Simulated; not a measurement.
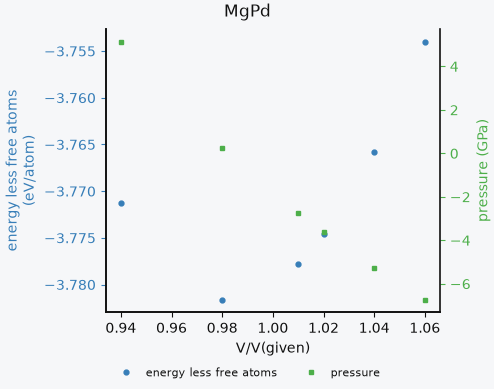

The plot gives the computed energy less free atoms and pressure against V/V(given) for MgPd, space group Pm-3m (No. 221).

Cell as given: a = 3.160 Å, b = 3.160 Å, c = 3.160 Å, α = 90.00°, β = 90.00°, γ = 90.00°; 2 atoms.

How it was computed, with an electronic-structure code: periodic Kohn-Sham DFT of a crystal at fixed atoms, scaled to the stated factor times the given cell; pressure positive in compression, energy less spherical unpolarised free atoms. Level: PBEsol.

- method: all-electron LAPW
- relativity: scalar
- k mesh: 12×12×12
- occupations: Fermi–Dirac
- smearing width: 0.03 eV
- basis error target: 1 (meV/atom)
- nucleus: Gaussian

V(given) is 15.78 Å³/atom.

The points at V/V(given) 0.96, 0.99 and 1.00 are left out of the plot. What values does the calculation give there?

| V/V(given) | energy less free atoms (eV/atom) | pressure (GPa) |
| --- | --- | --- |
| 0.96 | −3.7788 | 2.6 |
| 0.99 | −3.7813 | −0.8 |
| 1.00 | −3.7800 | −1.8 |

Timing: 8 timed runs behind this (inputs of 2 atoms) took 10 to 13 s of wall time each (median 11 s), on one thread of Arm Neoverse V2. The hosts were shared with other jobs. The program was a development build.
